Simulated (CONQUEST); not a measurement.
# BaTiO$_{3}$: 7 runs along one coordinate

System: BaTiO$_{3}$ (5 atoms in the cell).
Method: Kohn-Sham DFT of a periodic cell, LDA, PseudoDojo NC LDA, no spin polarisation (CONQUEST 1.3).

The 7 runs differ only in the geometry, by an even scaling of the cell at fixed fractional positions. The structure derives from an entry of the Crystallography Open Database.

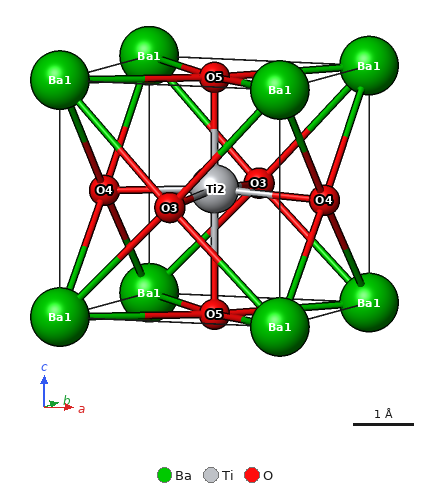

Figure 1. The structure of run 4 (ball-and-stick view of the cell of the calculation, seen slightly off an axis; atoms are numbered from 1 in the order of the input).

## Input of run 4
```
IO.Title BaTiO3
IO.Coordinates coords.dat
IO.FractionalAtomicCoords T
IO.Iprint 2
IO.Iprint_init 1
General.NumberOfSpecies 3
General.PseudopotentialType hamann
AtomMove.TypeOfRun static
AtomMove.FullStress T
Grid.PointsAlongX 48
Grid.PointsAlongY 48
Grid.PointsAlongZ 48
DM.SolutionMethod diagon
Diag.MPMesh T
Diag.GammaCentred T
Diag.MPMeshX 7
Diag.MPMeshY 7
Diag.MPMeshZ 7
Diag.kT 0.00183747
minE.SCTolerance 1e-6
SC.MaxIters 100
IO.AtomChargeOutput T
%block ChemicalSpeciesLabel
1 137.330 Ba
2 47.880 Ti
3 16.000 O
%endblock
```

Command:
```bash
OMP_NUM_THREADS=1 Conquest
```

Lattice vectors (Å) and fractional positions of run 4:
```
   3.999800    0.000000    0.000000
   0.000000    3.999800    0.000000
   0.000000    0.000000    4.018000
Ba  0.000000  0.000000  0.000000
Ti  0.500000  0.500000  0.510000
O   0.500000  0.000000  0.483000
O   0.000000  0.500000  0.483000
O   0.500000  0.500000  0.981000
```

Run 3 has the same physical settings and fractional positions; its lattice vectors (Å) are:
```
   3.972955    0.000000    0.000000
   0.000000    3.972955    0.000000
   0.000000    0.000000    3.991033
```

## Results, with one run withheld

```csv
run,volume per atom (Å³),"free energy per atom, from the lowest run given (meV)",pressure (GPa),gap on the mesh (eV)
1,12.085,5.02,5.58,1.83
2,12.342,0.00,0.84,1.79
3,12.599,?,?,?
4,12.856,8.91,−6.22,1.71
5,13.113,21.77,−9.73,1.67
6,13.371,39.97,−12.82,1.63
7,13.628,62.46,−14.96,1.59
```

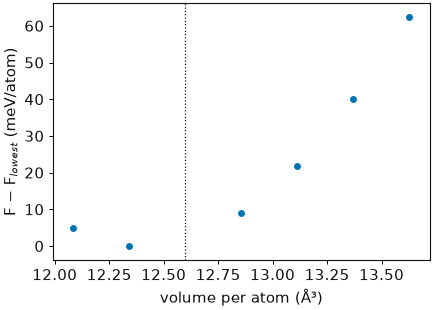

Figure 2. Free energy per atom of the runs given; the dotted line marks run 3.

Estimate the energy of run 3 from the others.

A cubic polynomial in V^(−2/3) (the Birch–Murnaghan form), fitted to the 6 runs given, misses them by at most 0.08 meV per atom. With x = V^(−2/3) − 0.18199 Å⁻², it reads F = 9.903 − 4457.5 x + 4.9449e+05 x² − 1.0553e+06 x³ (meV per atom). At run 3 it gives 1.45 meV per atom, and the run itself gives 1.80. The slope of the fit gives a pressure −dF/dV of −2.84 GPa there, and the run prints −2.88 GPa. The fit has its minimum at 12.410 Å³ per atom, where V d²F/dV² gives 192 GPa. Cell shape and fractional positions are held, so this is the stiffness under even scaling; the relaxed bulk modulus wasn't computed. The gap on the mesh goes, without turning, from 1.83 eV in run 1 to 1.59 eV in run 7; run 3 has 1.75 eV. These are gaps of this functional on this mesh, which can miss the band edges; they aren't the measured gap.

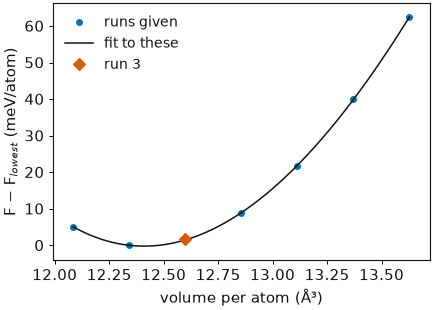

Figure 3. The fit and the withheld run.

## Some lines of the output (run 3)
```
[...]
      Using Fermi-Dirac smearing
          DFT Total Energy                 :      -136.894365203389725 Ha
          Free Energy (E-TS)               :      -137.614393383354695 Ha
          DFT Total Energy                 :      -135.094253411185150 Ha
          DFT Total Energy                 :      -137.267894046767879 Ha
          DFT Total Energy                 :      -137.327046310110603 Ha
          DFT Total Energy                 :      -137.357689225490901 Ha
          DFT Total Energy                 :      -137.359911133931661 Ha
          DFT Total Energy                 :      -137.360625042088486 Ha
          DFT Total Energy                 :      -137.360815109959276 Ha
          DFT Total Energy                 :      -137.360829647268929 Ha
          DFT Total Energy                 :      -137.360829788480260 Ha
      |* DFT total energy        =      -137.360829788480260 Ha
    force: Average pressure:     -2.87553065 GPa
```

Notes: With a small basis of atomic orbitals these values can differ much from converged plane-wave results.

Run times: 7 timed runs behind this (LDA equation of state) needed 4.3 to 5.8 min of wall time each (median 5 min), on one thread of Intel Xeon Platinum 8488C (Sapphire Rapids). The hosts were shared, so the times are rough.
